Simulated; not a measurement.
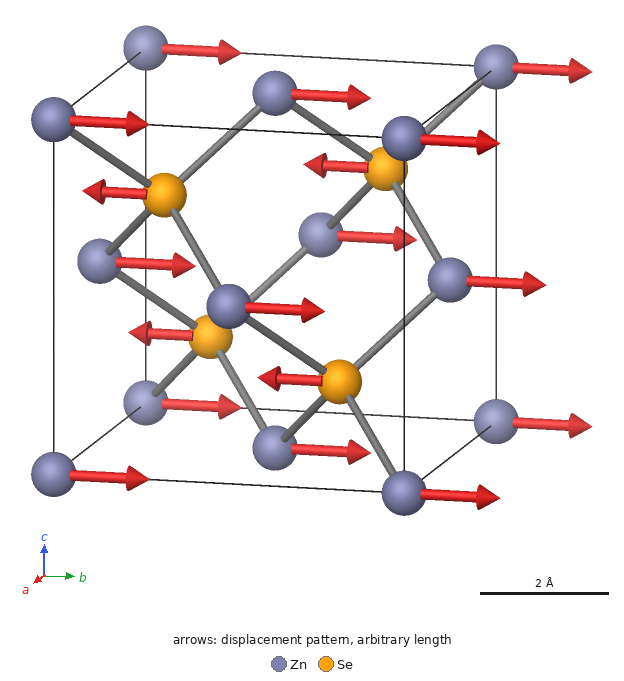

One vibrational mode of a crystal of ZnSe relaxed at 1 GPa at the zone centre. Displacements are drawn as red arrows; their common scale and sign are arbitrary. Style: ball-and-stick. Shown: the conventional cell (4 times the calculation's cell), slightly off an axis. Lengths and directions refer to the drawn axes.

Level of theory: DFT PBE, scalar-relativistic, plane waves, PAW. Settings: plane-wave cutoff 420 eV; k-point mesh 8 × 8 × 8; occupations fixed; target pressure 1 GPa; no spin polarisation.

Frequencies are those without the non-analytic (LO–TO) term.

**Describe the mode and give its frequency.**

This is the T₂ mode (triply degenerate; one member of the set is drawn) at 6.01 THz, the only optical level, infrared- and Raman-active by symmetry. The Zn sublattice moves against the Se sublattice, along b; the kinetic energy is shared as Zn 55 %, Se 45 %. Its infrared intensity is 8.4 (D/Å)²/amu for the set. The value is the transverse one; the longitudinal partner lies at 240 cm⁻¹.

The PBE phonon run behind this needed 68 s of wall time on one thread of AMD EPYC 7R43 (Zen 3), with a peak memory of 0.81 GiB. Command: `dft run input.yaml --threads 1 --pin off --max-ram 3072MiB --backend cpu --events-out ev --progress --plain --runs-dir out`. The host was shared with other jobs. The program was a development build.
